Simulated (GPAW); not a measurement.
System: CaO₂, space group I4/mmm (No. 139).

Input file:
```
from ase.eos import EquationOfState
from ase.io import Trajectory, read
from ase.units import GPa
from gpaw import GPAW, PW

atoms = read('CaO2.xyz')

traj = Trajectory('eos.traj', 'w')
volumes, energies = [], []
for x in [0.94, 0.96, 0.98, 1.0, 1.02, 1.04, 1.06]:
    a = atoms.copy()
    a.set_cell(atoms.cell * x**(1 / 3), scale_atoms=True)
    calc = GPAW(mode=PW(800),
                xc='PBE',
                kpts={'size': (11, 11, 11), 'gamma': True},
                occupations={'name': 'fermi-dirac', 'width': 0.05},
                nbands=21,
                convergence={'density': 1e-05, 'energy': 1e-05},
                maxiter=150,
                txt=f'eos-{x:.2f}.txt')
    a.calc = calc
    energies.append(a.get_potential_energy(force_consistent=True))
    volumes.append(a.get_volume())
    p = -a.get_stress()[:3].mean() / GPa
    calc.write(f'eos-{x:.2f}.gpw')
    traj.write(a)
    print(f'{x:.2f} {volumes[-1]:10.4f} A^3 {energies[-1]:14.6f} eV {p:9.3f} GPa', flush=True)

v0, e0, B = EquationOfState(volumes, energies, eos='birchmurnaghan').fit()
print(f'V0 = {v0:.4f} A^3, E0 = {e0:.6f} eV, B0 = {B / GPa:.2f} GPa')
```

Launched with:
```bash
OMP_NUM_THREADS=1 python run.py
```

Computed with GPAW 26.7.0: PAW DFT in plane waves, on a grid or in atomic orbitals, no spin polarisation; energies at scaled volumes of the given cell, shape and fractions fixed, counted from the fit's minimum, third-order Birch-Murnaghan fit. Level: PBE.

k mesh 11×11×11; occupations Fermi–Dirac; smearing width 0.05 eV; potentials GPAW PAW data sets (gpaw data 1.2.1); wave cutoff 800 eV; program settings basis pw.

Describe the result: the energy and pressure against volume. The volume takes the values 11.32, 11.56, 11.80, 12.04, 12.28, 12.52, 12.77 Å³/atom.

A third-order Birch–Murnaghan fit gives V0 = 12.39 Å³/atom, B0 = 102 GPa and B′ = 4.1. The energy is 34.48 meV/atom at volume 11.32 Å³/atom and 3.44 meV/atom at 12.77 Å³/atom; the lowest computed point is at volume 12.28 Å³/atom (0.31 meV/atom), in a single well. The pressure falls from 10.98 GPa at volume 11.32 Å³/atom to −2.99 GPa at 12.77 Å³/atom, and changes sign near 12.38 Å³/atom.

| volume (Å³/atom) | energy (meV/atom) | pressure (GPa) |
| --- | --- | --- |
| 11.32 | 34.48 | 10.98 |
| 11.56 | 19.98 | 8.02 |
| 11.80 | 9.71 | 5.35 |
| 12.04 | 3.28 | 2.94 |
| 12.28 | 0.31 | 0.76 |
| 12.52 | 0.44 | −1.21 |
| 12.77 | 3.44 | −2.99 |

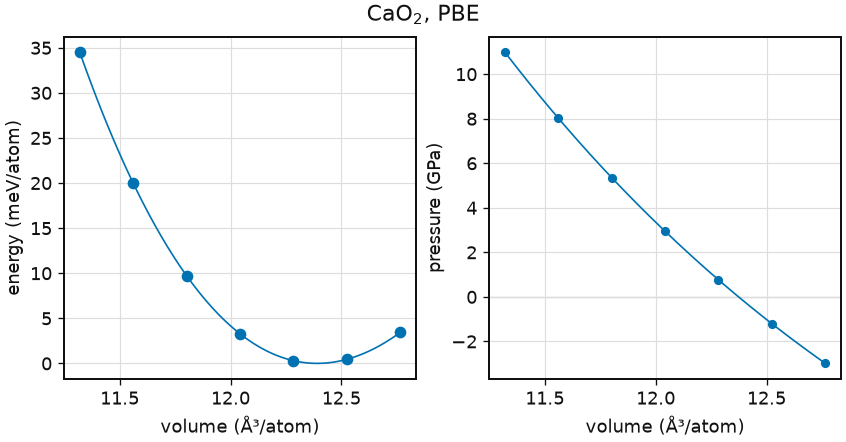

Note: shape and atomic fractions are frozen while scaling, which makes layered, chain and framework solids too stiff.

The PBE equation of state behind this (3 atoms in its input) took 12 min (wall time) on one thread of Arm Neoverse V2. The host was shared, so the time is rough.
